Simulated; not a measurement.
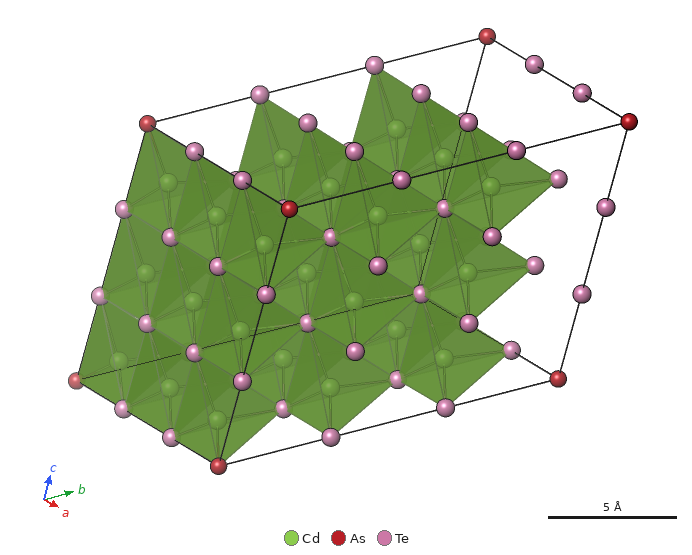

The figure gives a polyhedral picture of the atoms, viewed slightly off an axis. Lines trace the edges of the simulation cell.

The composition is Cd₂₇Te₂₆As.

To which atoms is each Te bonded?

Each Te has four Cd in a tetrahedral arrangement at about 2.9 Å.

How far does the bonding extend?

The bonds build a three-dimensional framework.

It goes back to a structure listed in the Materials Project, repeated into a supercell with a point defect put in. The atoms were relaxed in a fixed cell with DFT PBE, scalar-relativistic, plane waves, PAW.

Time and hardware: the PBE relaxation behind this took 22 min of wall time on 8 threads of Intel Xeon Platinum 8259CL (Skylake/Cascade Lake). Shared host; development build.
